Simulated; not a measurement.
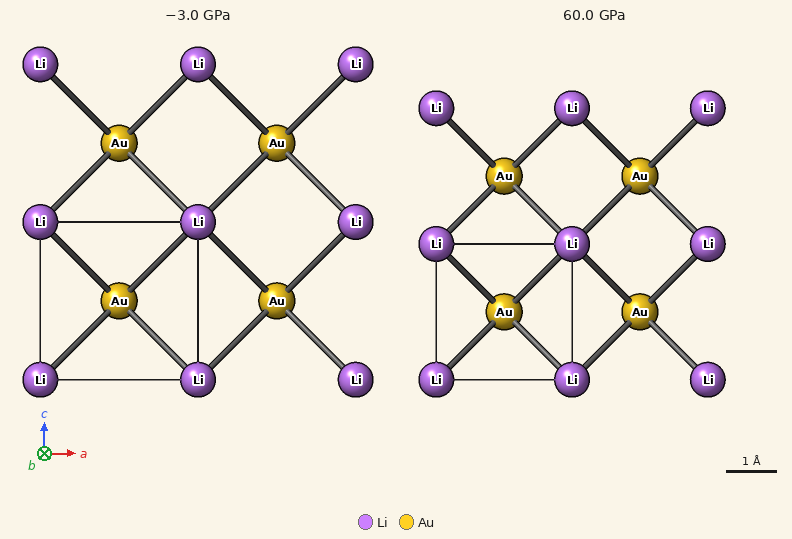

Solid LiAu (set up in Pm-3m), relaxed (cell and atoms) at several target pressures. The picture shows the first and the last member. A ball-and-stick model of the cell of the calculation, repeated 2 × 1 × 2 with one cell outlined, seen along the b axis.

Computed with an electronic-structure code: DFT PBE, scalar-relativistic, plane waves, PAW. (plane-wave cutoff 420 eV; k-point mesh 14 × 14 × 14 at −3.0 to 30.0, 16 × 16 × 16 at 60.0 GPa; occupations gaussian; smearing width 0.1 eV; no spin polarisation; cell and atoms relaxed; force threshold 0.008 eV/Å)

| pressure (GPa) | volume (Å³/atom) | a (Å) |
| --- | --- | --- |
| −3.0 | 16.253 | 3.191 |
| 0.0 | 15.229 | 3.123 |
| 3.0 | 14.520 | 3.074 |
| 8.0 | 13.671 | 3.013 |
| 15.0 | ? | ? |
| 30.0 | 11.695 | 2.860 |
| 60.0 | 10.366 | 2.747 |

Question: Estimate the missing row from the others, and compare with the calculation.

Answer: Murnaghan's form V = V₀(1 + B′P/B₀)^(−1/B′), with V₀ = 15.229 Å³ from the row at zero pressure, fits the other rows with B₀ = 55.4 GPa and B′ = 4.77 (largest miss 0.041 Å³). At 15.0 GPa it gives 15.229 × (1 + 4.77 × 15.0/55.4)^(−1/4.77) = 12.799 Å³ per atom. The calculation gives 12.843 Å³/atom (a = 2.951 Å). The estimate is 0.044 Å³/atom too low. From the first member to the last: Au–Li 2.764 → 2.379 Å.

The whole series:

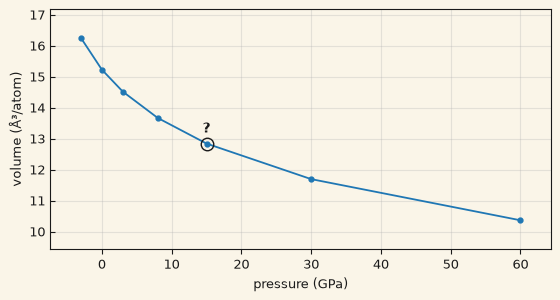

Run times: 7 of the runs behind this (inputs of 2 atoms) needed 6.2 to 9.1 s of wall time each (median 7.9 s), on 1 to 2 threads of Arm Neoverse V1 (where recorded). For example: PBE cell relaxation, 6.6 s on 2 threads. Some hosts were shared, and the program was a development build.
